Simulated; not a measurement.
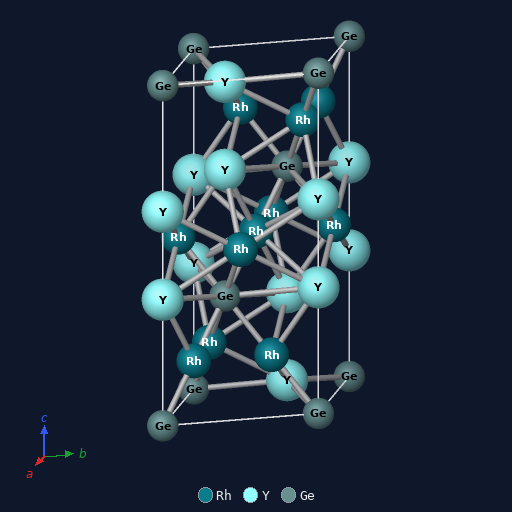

System: Y₂GeRh₃, space group R-3m (No. 166). The picture shows the conventional cell.

Starting cell:
```xyz
6
Lattice="2.7886 1.6100 3.9395 -2.7886 1.6100 3.9395 0.0000 -3.2200 3.9395" Properties=species:S:1:pos:R:3 pbc="T T T"
Rh    1.3943    0.8050    1.9697
Rh   -1.3943    0.8050    1.9697
Rh    0.0000   -1.6100    1.9697
Y     0.0000    0.0000    4.3806
Y     0.0000    0.0000    7.4379
Ge    0.0000    0.0000    0.0000
```

How it was computed, with an electronic-structure code: plane-wave DFT, no spin polarisation; energies at scaled volumes of the given cell, shape and fractions fixed, counted from the fit's minimum, third-order Birch-Murnaghan fit. Level: PBE.

| setting | value |
| --- | --- |
| k mesh | 6×6×6 |
| occupations | Fermi–Dirac |
| smearing width | 0.05 eV |
| potentials | built-in PAW |
| wave cutoff | 420 eV |
| density cutoff | 1680 eV |

Describe the result: the energy against volume. The volume takes the values 16.63, 16.98, 17.33, 17.69, 18.04, 18.39, 18.75 Å³/atom.

A third-order Birch–Murnaghan fit gives V0 = 17.99 Å³/atom, B0 = 140 GPa and B′ = 4.6. The energy is 52.15 meV/atom at volume 16.63 Å³/atom and 12.90 meV/atom at 18.75 Å³/atom; the lowest computed point is at volume 18.04 Å³/atom (0.06 meV/atom), and no other minimum shows.

```tsv
volume (Å³/atom)	energy (meV/atom)
16.63	52.15
16.98	27.51
17.33	11.17
17.69	2.29
18.04	0.06
18.39	3.81
18.75	12.90
```

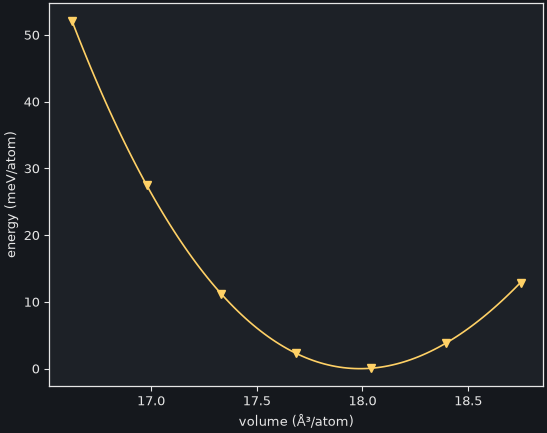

Keep in mind: the atomic fractions, and in a volume scan the shape, are frozen while scaling, which makes layered, chain and framework solids too stiff.

Timing: the PBE equation of state behind this (6 atoms in its input) needed 41 s (wall time) on 2 threads of Arm Neoverse V1. The host was shared with other jobs. The program was a development build.
